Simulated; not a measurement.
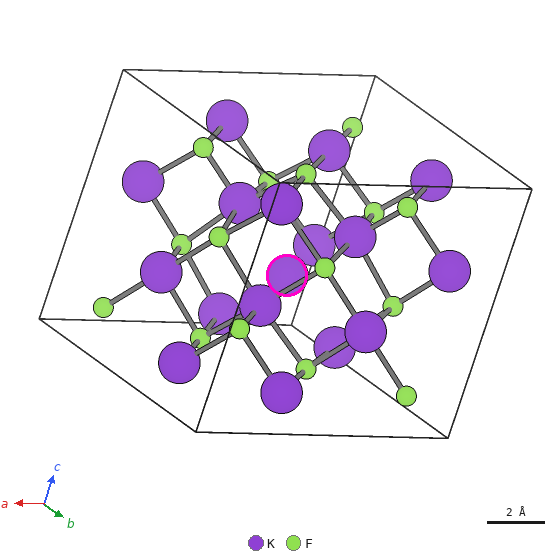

An orthographic ball-and-stick view of the structure, from a general direction. The edges of the supercell are marked. The host is KF, in a cell of 32 sites, and the cell carries a charge of -2. A ring marks the defect's site.

Which defect is modelled here, and what are its neighbours?

Potassium on a fluorine site (an antisite). It has no bonds drawn to it.

The atoms were relaxed in the host's cell with DFT PBE, scalar-relativistic, plane waves, PAW.

The PBE relaxation behind this (32 atoms in its input) took 30 s of wall time on 4 threads of Arm Neoverse V1, with a peak memory of 1.3 GiB. The machine was shared with other jobs. The program was a development build.
